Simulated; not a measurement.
## Single-point calculation, with input and output: Ti

Ti (2 atoms in the cell), computed with DFT PBE, scalar-relativistic, plane waves, PAW, no spin polarisation.

The structure derives from an entry of the Crystallography Open Database. It belongs to a series of runs on one base structure; here: mode 6 (183.9 1/cm) frozen in, largest displacement -0.120 A. Figures and captions count atoms from 1; the log counts them from 0 in places.

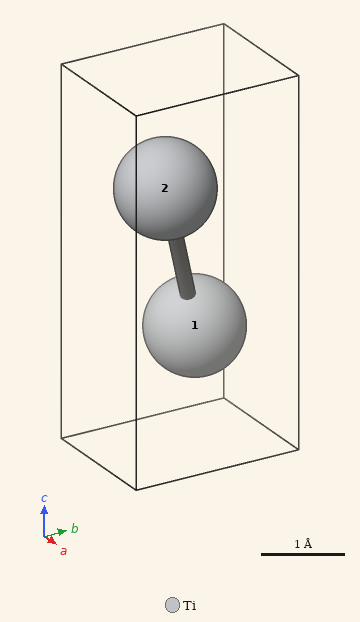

Figure 1. The input geometry (ball-and-stick view of the cell of the calculation, seen slightly off an axis; atoms are numbered from 1 in the order of the input). An atom can appear more than once, as a periodic image.

Key numbers:

- outcome: converged
- space group (tolerance 0.01 Å): P-3m1 (164)
- electrons treated: 24
- free energy: −4999.2214 eV
- Fermi energy: 13.398 eV
- gap on the k-point mesh: none (metallic)
- pressure: 2.68 GPa
- largest force (length of the vector): 1.224 eV/Å
- hardware: 2 threads of Arm Neoverse V2, 24 GiB of memory available, shared host
- wall time: 11 s (CPU time 21 s)
- peak memory: 0.62 GiB

Input:
```yaml
crystal:
  lattice:
    - [2.9384580613, 0.0, 0.0]
    - [-1.4692290306, 2.544779329, 0.0]
    - [0.0, 0.0, 4.6506340146]
  atoms:
    - { symbol: Ti, position: [0.3333333333, 0.6666666667, 0.2758029335] }
    - { symbol: Ti, position: [0.6666666667, 0.3333333333, 0.7241970665] }
basis:
  ecutwfc: 420
kpoints:
  mp_grid: { grid: [24, 24, 14] }
hamiltonian:
  xc: pbe
scf:
  occupations: { method: gaussian, width: 0.15 }
output:
  forces: true
  stress: true
  eigenvalues: true
  write_density: true
  write_potential: true
  elf: true
  volumetric_format: npy
```

Command:
```bash
dft run input.yaml --threads 2 --pin off --max-ram 5120MiB --backend cpu --events-out ev --progress --plain --runs-dir out
```

Output:
```
Engine: dft, aarch64-unknown-linux-gnu
Pseudopotentials: kind: paw
Pseudopotential: Ti, paw, valence charge 12, recommended cutoff 420 eV (normal), Ti.paw
Functional definition: PBE
  parameter kappa = 0.804
  parameter beta = 0.06672455060314922
  exchange = pbe_x(kappa = kappa, mu = beta*pi^2/3)
  correlation = pbe_c(beta = beta)
Crystal: 2 atoms, lattice volume = 34.776 Å³
Basis set: ecut = 420 eV, 687 PW (Γ), exchange–correlation on 40×40×64 points (8 copies of the dense FFT grid, shifted against one another)
Bands: 16, of which v1, the nominal top of the filled ones, is band 12 counted from 1 (11 counted from 0)
Symmetry: 12 space group operations
Space group: P-3m1 (ITA 164), of the structure as read, at distance tolerance 3.3e-5 Å
k-points: 776 of 8064
Non-local potential: Ti, projectors of the file, l = 0: 3, l = 1: 2, l = 2: 3, l = 3: 1
PAW form: soft (Blöchl's): semilocal exchange-correlation on the pseudo side does not see the compensation charge
PAW one-centre angular grid: Ti, 590 points (default); XC on 64 Gauss nodes
Initial density: superposition of atomic densities (neutral atoms: chi_scale 0, normalization atom), corrected by the library's trained network
Initial wavefunctions: pseudopotential atomic-orbital guess
Functional: x = pbe(κ = 0.804, μ = 0.2195149727645171), c = pbe(β = 0.06672455060314922)
SCF iter   1: F=—  HF=-4999.225158 eV  |F-HF|=—  |Δ(HF+E_count)|=         —  Δρ=7.26e-3  dr2=1.61e-2  ethr=1.77e-3  ⟨swp⟩=3.3  Hψ=48188  notcnv=0
preconditioner: auto → none  [metal: Δε(μ)=0.006 eV  Ē_g=2.872 eV  σ=0.150 eV  W_gap=0.02  n_scr=8 (ndim 8)  ℏωp=17.8 eV  f_vac=0.000  D(μ)=1.90/eV (n_scr^D=22)  sad-step TF]
SCF iter   2: F=—  HF=-4999.222314 eV  |F-HF|=—  |Δ(HF+E_count)|=   2.84e-3  Δρ=3.87e-3  dr2=5.73e-3  ethr=6.69e-5  ⟨swp⟩=1.0  Hψ=18624  notcnv=0
SCF iter   3: F=—  HF=-4999.221675 eV  |F-HF|=—  |Δ(HF+E_count)|=   6.39e-4  Δρ=9.32e-4  dr2=1.13e-3  ethr=2.39e-5  ⟨swp⟩=2.1  Hψ=16277  notcnv=0
SCF iter   4: F=—  HF=-4999.221418 eV  |F-HF|=—  |Δ(HF+E_count)|=   2.57e-4  Δρ=3.20e-4  dr2=8.63e-5  ethr=4.69e-6  ⟨swp⟩=2.0  Hψ=17450  notcnv=0
SCF iter   5: F=—  HF=-4999.221395 eV  |F-HF|=—  |Δ(HF+E_count)|=   2.27e-5  Δρ=8.50e-5  dr2=5.27e-6  ethr=3.60e-7  ⟨swp⟩=2.1  Hψ=15841  notcnv=0
SCF iter   6: F=—  HF=-4999.221395 eV  |F-HF|=—  |Δ(HF+E_count)|=   7.05e-7  Δρ=1.57e-5  dr2=1.22e-7  ethr=2.20e-8  ⟨swp⟩=2.0  Hψ=15467  notcnv=0
SCF iter   7: F=-4999.221395 eV  HF=-4999.221395 eV  |F-HF|=2.65e-10  |Δ(HF+E_count)|=   1.13e-8  Δρ=1.66e-6  dr2=9.96e-10  ethr=4.17e-10  ⟨swp⟩=6.2  Hψ=61295  notcnv=0
SCF 1 converged in 7 iterations: F = -4999.221395 eV  dr2 = 9.96e-10
  greatest PAW one-centre occupation: 0.999 electrons in one spin orbital (limit 2), on the Ti atom at site 1 (counted from 0), in its partial waves of l = 0
SCF converged after 7 iterations
Free energy (F): -4999.221395 eV
Harris-Foulkes:  -4999.221395 eV  (|F-HF|=2.65e-10)
Internal energy: -4999.198858 eV  (E = F + TS)
E sigma→0 (E₀):  -4999.210127 eV
Entropy (-TS):   -0.022536 eV (-11.268 meV/atom)
Fermi energy:    13.398176 eV
--- Per-component energies (eV) ---
  E_band       = -315.659158
  E_kinetic    = 545.675846
  E_local      = -1665.756044  (includes V_loc(G=0)·N_el)
  E_nonlocal   = 16.245678
  E_hartree    = 687.202744
  E_xc         = -195.172944
  E_vxc        = -244.196522  (∫ρ·V_xc dr)
  E_paw        = -2095.335829  (= ΣΔE_a)
  E_vpaw       = -342.034315  (= ΣTr[D̂ρ^β])
  E_aug_tail   = 0.000231  (compensation charges beyond the density's cutoff)
  E_ewald      = -2292.058541
  E_smearing   = -0.022536  (= −TS)
  E_closure    = 0.000000  (closes the sum)
  Σ components = -4999.221395   (vs F -4999.221395, Δ=0.00e0)
--- Forces (eV/Å), atoms counted from 1 ---
  atom   1  Ti    -0.00000000    -0.00000000    -1.22445347
  atom   2  Ti     0.00000000     0.00000000     1.22445347
  max |Σ_I F_I| component: 4.44e-16 eV/Å
--- Stress (GPa, compression-positive) ---
        1.770210      -0.000000       0.000000
       -0.000000       1.770210      -0.000000
        0.000000       0.000000       4.496877
  P = ⅓ Tr σ = 2.6791 GPa (26.791 kbar)
--- Band table (eV; the first three rows and the last of 776) ---
  k-point 0: bands = ["-43.4706", "-43.2897", "-20.1106", "-19.4299", "-19.4299", "-19.3208", "-19.2925", "-19.2925", "7.2168", "10.6010", "13.6882", "14.0259", "14.0259", "14.3282", "14.3282", "14.9848"]
  k-point 1: bands = ["-43.4693", "-43.2910", "-20.1033", "-19.4290", "-19.4290", "-19.3288", "-19.2934", "-19.2934", "7.2598", "10.5838", "13.6221", "14.0032", "14.0032", "14.3269", "14.3269", "14.9386"]
  k-point 2: bands = ["-43.4657", "-43.2948", "-20.0820", "-19.4264", "-19.4264", "-19.3520", "-19.2961", "-19.2961", "7.3876", "10.5244", "13.4415", "13.9531", "13.9531", "14.3074", "14.3074", "14.8248"]
  k-point 775: bands = ["-43.2992", "-43.2992", "-19.9198", "-19.9198", "-19.7770", "-19.5892", "-19.4055", "-19.4055", "11.7212", "12.2996", "12.2996", "12.5135", "13.1608", "13.1608", "14.4969", "15.5746"]
```

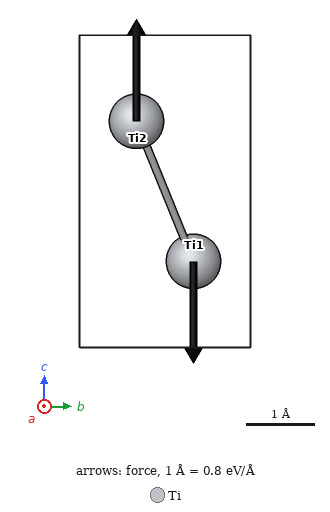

Figure 2. Forces on the atoms as black arrows (ball-and-stick view of the cell of the calculation, along the a axis; atoms are numbered from 1 in the order of the input). The largest act on Ti1, Ti2 (1.22 eV/Å). The geometry is not a stationary point of this energy.

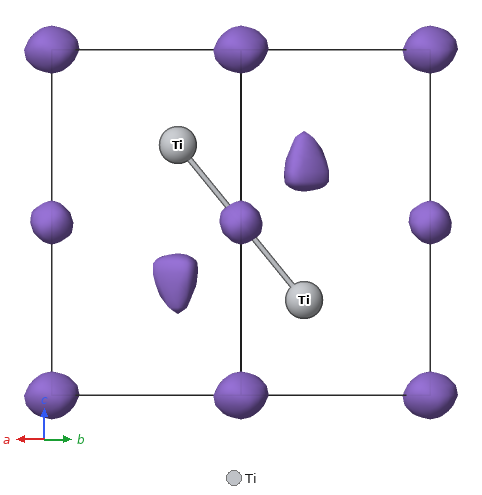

Figure 3. Isosurface of the electron localisation function at 0.7 (purple), seen along [110]. Only the valence region is drawn (cores and ρ < 0.01 e/Å³ removed). Sticks mark near contacts. The outline is the cell set on symmetry axes. Values along some short contacts: Ti–Ti (2.69 Å): the ELF is about 0.15 at the midpoint; no localised pair between them. Ti–Ti (2.94 Å): the ELF is about 0.30 at the midpoint; no shared electron pair. The fields are those of the smooth PAW valence density.

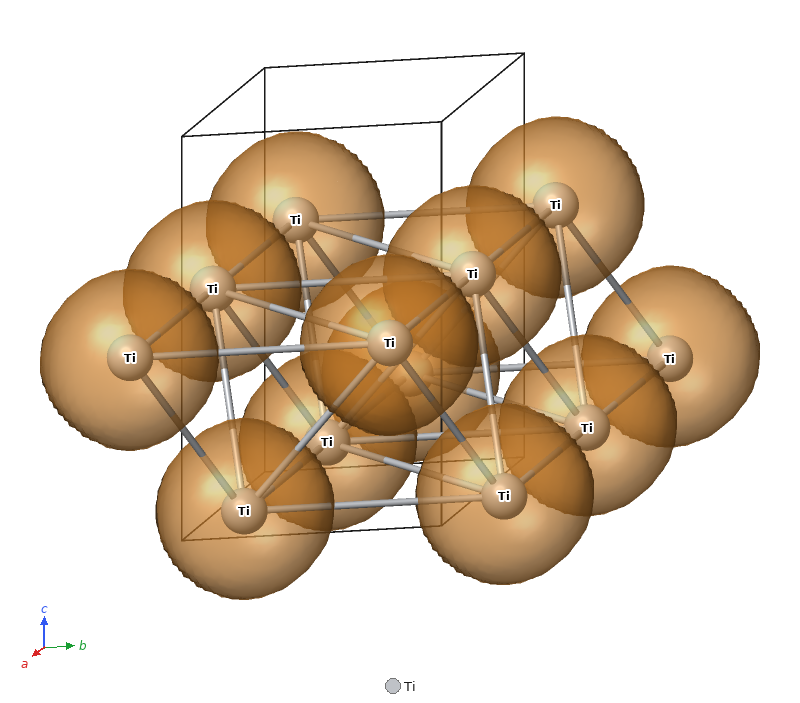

Figure 4. Isosurface of the valence charge density (pseudo) at 0.4 e/Å³ (orange), seen slightly off an axis. Sticks mark near contacts. The outline is the cell set on symmetry axes. At this value the density breaks into separate islands; it holds about 75 % of the electrons treated as valence (semicore included). It is pinched off along the Ti–Ti (2.69 Å) and Ti–Ti (2.94 Å) contacts. On the grid the lowest density along these lines, outside the cores, is 0.23 e/Å³ (Ti–Ti, 2.69 Å) and 0.19 e/Å³ (Ti–Ti, 2.94 Å).
